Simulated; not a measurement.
# FeW15S32 (charge −1): geometry relaxation

System: FeW15S32 (defect cell, 48 atoms in the cell, total charge −1).
Method: DFT, PBE, plane waves, PAW.

The structure derives from a Materials Project entry.

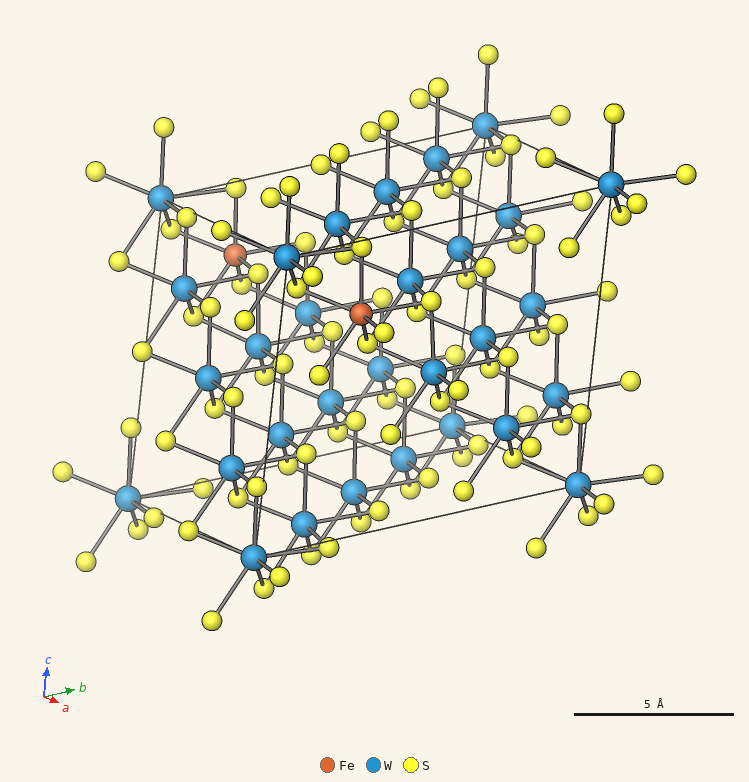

Figure 1. The input geometry (ball-and-stick view of the cell of the calculation, seen slightly off an axis; bonded neighbours outside the cell are drawn too). Near neighbours in the crystal (not all of them lie inside the picture): Fe has 6 S at 2.27 to 2.36 Å; W has 6 S at 2.41 to 2.43 Å; S has 3 W at 2.41 to 2.43 Å; S has 1 Fe at 2.27 to 2.36 Å and 2 W at 2.42 to 2.43 Å.

The input
```yaml
crystal:
  lattice:
    - [0.0, 7.3617871071, -7.4744493696]
    - [6.375494652, -3.6808935536, -7.4744493696]
    - [-6.375494652, -3.6808935536, -7.4744493696]
  atoms:
    - { symbol: Fe, position: [1.0008052187, 0.2508052187, 0.7508052187], spin: 1.0 }
    - { symbol: W, position: [0.2510951768, 0.9962515344, 0.7500592546] }
    - { symbol: W, position: [0.5000207163, 0.7500207163, 0.7484867589] }
    - { symbol: W, position: [1.0000592546, 0.5010951768, 0.4962515344] }
    - { symbol: W, position: [0.7462515344, 0.5010951768, 0.7500592546] }
    - { symbol: W, position: [0.2510951768, 0.2500592546, 0.4962515344] }
    - { symbol: W, position: [0.4992823187, 0.999592366, 0.499592366] }
    - { symbol: W, position: [0.9984867589, 0.7500207163, 0.2500207163] }
    - { symbol: W, position: [0.749592366, 0.7492823187, 0.499592366] }
    - { symbol: W, position: [0.2494271731, 0.4994271731, 0.2494181029] }
    - { symbol: W, position: [0.5000207163, 0.2484867589, 0.2500207163] }
    - { symbol: W, position: [1.0000592546, 0.9962515344, 1.0010951768] }
    - { symbol: W, position: [0.749592366, 0.999592366, 0.2492823187] }
    - { symbol: W, position: [0.2494271731, 0.7494181029, 0.9994271731] }
    - { symbol: W, position: [0.4994181029, 0.4994271731, 0.9994271731] }
    - { symbol: W, position: [0.7462515344, 0.2500592546, 1.0010951768] }
    - { symbol: S, position: [0.5963038863, 0.8463038863, 0.3463038863] }
    - { symbol: S, position: [0.8448935452, 0.596180541, 0.3457439668] }
    - { symbol: S, position: [0.0961514529, 0.3461514529, 0.3453609629] }
    - { symbol: S, position: [0.5957439668, 0.0948935452, 0.096180541] }
    - { symbol: S, position: [0.346180541, 0.0948935452, 0.3457439668] }
    - { symbol: S, position: [0.8448935452, 0.8457439668, 0.096180541] }
    - { symbol: S, position: [0.095894936, 0.5962700343, 0.0962700343] }
    - { symbol: S, position: [0.5953609629, 0.3461514529, 0.8461514529] }
    - { symbol: S, position: [0.3462700343, 0.345894936, 0.0962700343] }
    - { symbol: S, position: [0.8511537691, 0.1011537691, 0.8436730645] }
    - { symbol: S, position: [0.0961514529, 0.8453609629, 0.8461514529] }
    - { symbol: S, position: [0.5957439668, 0.596180541, 0.5948935452] }
    - { symbol: S, position: [0.3462700343, 0.5962700343, 0.845894936] }
    - { symbol: S, position: [0.8511537691, 0.3436730645, 0.6011537691] }
    - { symbol: S, position: [0.0936730645, 0.1011537691, 0.6011537691] }
    - { symbol: S, position: [0.346180541, 0.8457439668, 0.5948935452] }
    - { symbol: S, position: [0.7361428348, 0.9861428348, 0.4861428348] }
    - { symbol: S, position: [0.986162595, 0.7365767926, 0.4869136567] }
    - { symbol: S, position: [0.2362283478, 0.4862283478, 0.4857863042] }
    - { symbol: S, position: [0.7369136567, 0.236162595, 0.2365767926] }
    - { symbol: S, position: [0.4865767926, 0.236162595, 0.4869136567] }
    - { symbol: S, position: [0.986162595, 0.9869136567, 0.2365767926] }
    - { symbol: S, position: [0.2358303237, 0.7361646271, 0.2361646271] }
    - { symbol: S, position: [0.7357863042, 0.4862283478, 0.9862283478] }
    - { symbol: S, position: [0.4861646271, 0.4858303237, 0.2361646271] }
    - { symbol: S, position: [0.9860165346, 0.2360165346, 0.9740111197] }
    - { symbol: S, position: [0.2362283478, 0.9857863042, 0.9862283478] }
    - { symbol: S, position: [0.7369136567, 0.7365767926, 0.736162595] }
    - { symbol: S, position: [0.4861646271, 0.7361646271, 0.9858303237] }
    - { symbol: S, position: [0.9860165346, 0.4740111197, 0.7360165346] }
    - { symbol: S, position: [0.2240111197, 0.2360165346, 0.7360165346] }
    - { symbol: S, position: [0.4865767926, 0.9869136567, 0.736162595] }
  host:
    lattice:
      - [1.593873663, 0.9202233884, 7.4744493696]
      - [-1.593873663, 0.9202233884, 7.4744493696]
      - [0.0, -1.8404467768, 7.4744493696]
    atoms:
      - { symbol: W, position: [0.0006774491, 0.0006774491, 0.0006774491] }
      - { symbol: S, position: [0.4040742703, 0.4040742703, 0.4040742703] }
      - { symbol: S, position: [0.2639482806, 0.2639482806, 0.2639482806] }
total_charge: -1
basis:
  ecutwfc: 420
  xc_grid: 2
kpoints:
  mp_grid: { grid: [2, 2, 2], shift: [0.5, 0.5, 0.5] }
hamiltonian:
  xc: pbe
scf:
  occupations: { method: gaussian, width: 0.01 }
  max_iter: 50
output:
  forces: true
  EIGENVALUES: true
magnetization:
  spin_polarized: true
relax:
  adjacent_minimum: "off"
  f_tol: 0.025
  max_steps: 45
```

Run on 4 threads of Intel Xeon (Granite Rapids), 192 GiB of memory available, shared host.

Command:
```bash
dft run input.yaml --threads 4 --pin off --max-ram 10240MiB --backend cpu --events-out ev --progress --plain --runs-dir out
```

What the program printed
```
Error: YAML parse error: error: line 77 column 3: unknown field `EIGENVALUES`, expected one of write_density, write_potential, write_potential_components, volumetric_format, write_bands, fatbands, populations, hubbard, elf, band_densities, bader, dos, optics, efg, charged_corrections, wannier, polarization, topological_invariants, transmission, current_voltage, crpa, pair_interaction, rpa_energy, embedding, core_levels, xc_energy_on_converged_density, boltztrap, local_orbitals, orbitals, eigenstates, states_by_energy, atomic_orbital_hamiltonian, active_space, given_orbital_levels, support_matrices, forces, stress, cutoff_correction, eigenvalues, band_residual_tolerance, publish_guard_bands
  --> <input>:77:3
   |
75 | output:
76 |   forces: true
77 |   EIGENVALUES: true
   |   ^ unknown field `EIGENVALUES`, expected one of write_density, write_potential, write_potential_components, volumetric_format, write_bands, fatbands, populations, hubbard, elf, band_densities, bader, dos, optics, efg, charged_corrections, wannier, polarization, topological_invariants, transmission, current_voltage, crpa, pair_interaction, rpa_energy, embedding, core_levels, xc_energy_on_converged_density, boltztrap, local_orbitals, orbitals, eigenstates, states_by_energy, atomic_orbital_hamiltonian, active_space, given_orbital_levels, support_matrices, forces, stress, cutoff_correction, eigenvalues, band_residual_tolerance, publish_guard_bands
78 | magnetization:
79 |   spin_polarized: true
   |
```

What the run reported

| quantity | value |
| --- | --- |
| outcome | refused by the program |

Diagnosis

This input holds a deliberate fault: a misspelt key (`output.eigenvalues`). The program refused the input: “YAML parse error: error: line 77 column 3: unknown field `EIGENVALUES`, expected one of write_density, write_potential, write_potential_components, volumetric_format, write_bands, fatbands, populations, hubbard, elf, band_densities, bader, dos, optics, efg, charged_corrections, wannier, polarization, …”

The run behind this (48 atoms in its input) lasted 0.02 s of wall time on 4 threads of Intel Xeon 6975P-C (Granite Rapids). The machine was shared, and the program was a development build.
